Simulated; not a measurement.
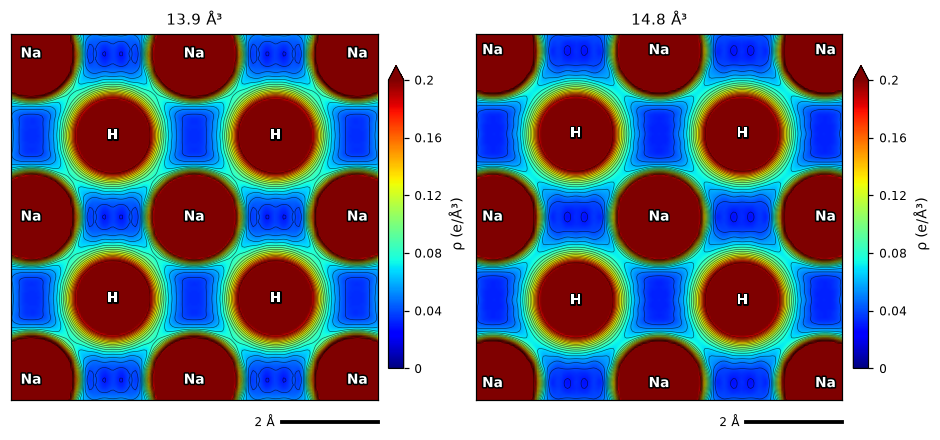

NaH. The valence charge density (pseudo) of cells scaled evenly to different volumes (given per atom above each panel), on the (101) plane of each (indices in the axes of the cell below), at one length scale and on one colour scale.

The calculation used an electronic-structure code, Kohn-Sham DFT of a periodic cell, PBE, built-in PAW.

Core electrons are frozen (PAW), and the valence fields are smoothed inside the atomic spheres.

The largest cell:

```xyz
2
Lattice="0.0000 2.4562 2.4562 2.4562 0.0000 2.4562 2.4562 2.4562 0.0000" Properties=species:S:1:pos:R:3 pbc="T T T"
Na    0.0000    0.0000    0.0000
H     2.4562    2.4562    2.4562
```

| volume (Å³/atom) | Na–H contact in the plane (Å) | ρ at its midpoint (e/Å³) | pressure (GPa) | gap on the mesh (eV) | 
| --- | --- | --- | --- | --- |
| 13.95 | 2.407 | 0.080 | 0.3 | 4.09 | 
| 14.24 | 2.424 | ? | ? | ? | 
| 14.82 | 2.456 | 0.074 | −1.0 | 3.97 | 

Q: Estimate the missing row, and compare with the calculation.

A: Over the known rows ln ρ falls by 1.59 per Å of Na–H distance (the line through the two), which gives 0.078 e/Å³ at 2.424 Å; the calculation gives 0.078 e/Å³. For the pressure, a straight line in volume between the neighbouring rows gives −0.1 GPa; the calculation gives −0.2. For the gap on the mesh, a straight line in volume between the neighbouring rows gives 4.05 eV; the calculation gives 4.05.

Run times: 3 timed runs behind this (PBE single point; inputs of 2 atoms) needed 0.72 to 0.99 s of wall time each, on one thread of Intel Xeon at 2.3 GHz. Launch command: `dft run input.yaml --threads 1 --pin off --max-ram 3584MiB --backend cpu --events-out ev --progress --plain --runs-dir out`. The hosts were shared, and the program was a development build.
